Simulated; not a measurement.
## Electronic structure of YNiC2 in real space

Input file:

```
crystal:
  lattice:
    - [3.61051776, 0.0, 0.0]
    - [0.0, 2.24279581, 2.99123466]
    - [0.0, -2.24279581, 2.99123466]
  atoms:
    - { symbol: "Y", position: [0.0, 0.00313647, 0.00313647] }
    - { symbol: Ni, position: [0.5, 0.61343209, 0.61343209] }
    - { symbol: C, position: [0.5, 0.45584038, 0.15059106] }
    - { symbol: C, position: [0.5, 0.15059106, 0.45584038] }
basis:
  ecutwfc: 420
kpoints:
  mp_grid: { grid: [12, 12, 12] }
hamiltonian:
  xc: pbe
scf:
  occupations: { method: gaussian, width: 0.1 }
output:
  forces: true
  stress: true
  eigenvalues: true
  write_density: true
  write_potential: true
  elf: true
  volumetric_format: npy
relax:
  adjacent_minimum: "off"
  f_tol: 0.01
  max_steps: 40
```

Run with:

```sh
dft run input.yaml --threads 1 --pin off --max-ram 2560MiB --backend cpu --events-out ev --progress --plain --runs-dir out
```

Below, planes, directions and counts refer to the conventional cell (a = 3.61 Å, b = 4.49 Å, c = 5.98 Å, α = 90.00°, β = 90.00°, γ = 90.00°).

The fields are those of the relaxed geometry.

Space group Amm2; a cell that goes back to a database of computed crystals (as listed there, or changed since), not necessarily the ambient phase; computed pressure about 2 GPa in this cell; computed without spin polarisation.

The calculation used DFT PBE, scalar-relativistic, plane waves, PAW.

The density is the valence pseudo-density of a PAW calculation; it isn't the true density close to the nuclei.

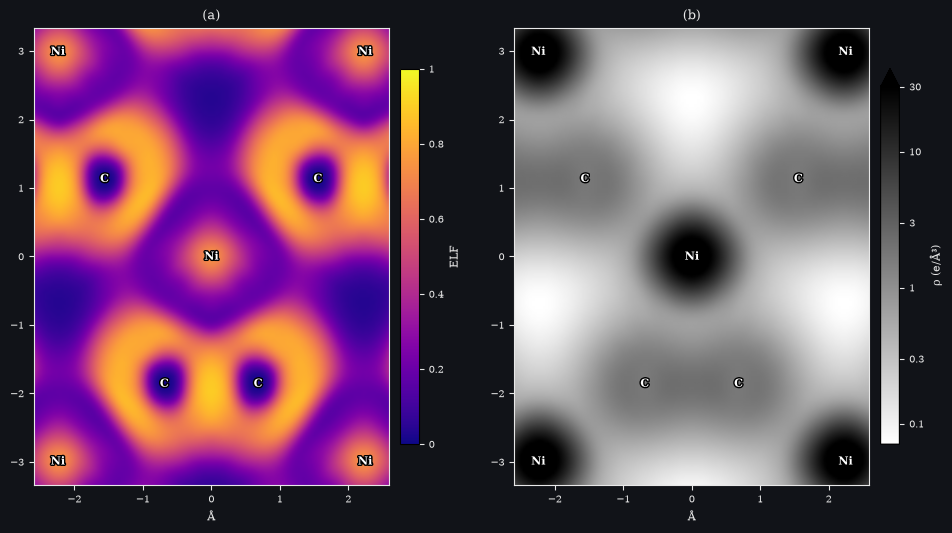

Figure 1. (a) electron localisation function; (b) valence pseudo-density on the (100) plane of the conventional cell.

What do the fields say about this system?

The plane passes through Ni and C nuclei. C–C (1.37 Å): ρ at the midpoint is about 2.1 e/Å³; the ELF peaks at about 0.90 between the atoms. Ni–C (1.93 Å): ρ at the midpoint is about 0.77 e/Å³; the ELF peaks at about 0.85 in the valence shell of C, 0.6 Å from its nucleus, and is about 0.30 at the midpoint. Ni–C (1.98 Å): ρ is about 0.69 e/Å³ halfway; the ELF peaks at about 0.70 in the valence shell of C, 0.6 Å from its nucleus, and is about 0.30 at the midpoint. Between the atoms the lowest density in this plane is 0.07 e/Å³. The features right at Ni lie inside the PAW spheres, where the map follows smoothed inner orbitals and isn't to be read closely.

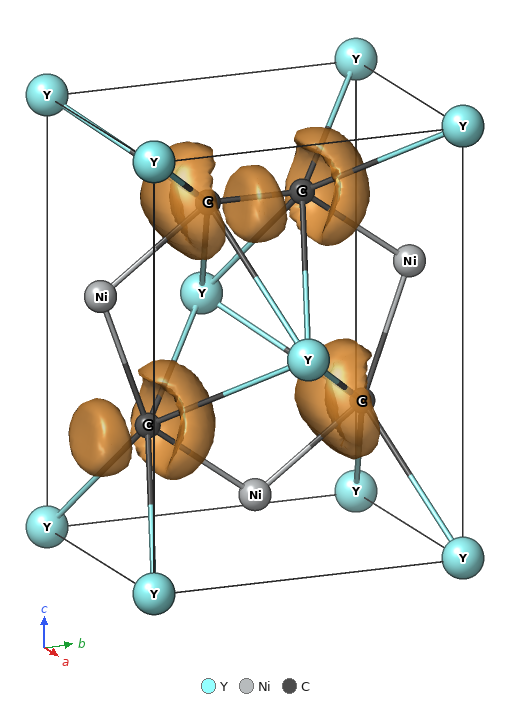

Figure 2. Isosurface of the ELF at 0.75 (orange), seen slightly off an axis. Core shells and regions of very low density are left out. Sticks mark near contacts.

Identify the bonds, lone pairs and shells in this picture.

The ELF exceeds this value in two regions between bonded C–C atoms and four regions wrapped around C (the valence shell of each), counted in one cell of 8 atoms. Regions shared between cells count once.

Metal or insulator at this level of theory?

It is gapless in this calculation (a metal or semimetal).

Time and hardware: the PBE relaxation behind this (4 atoms in its input) needed 2 min of wall time on one thread of Arm Neoverse V2, with a peak memory of 0.6 GiB. The host was shared with other jobs. The program was a development build.
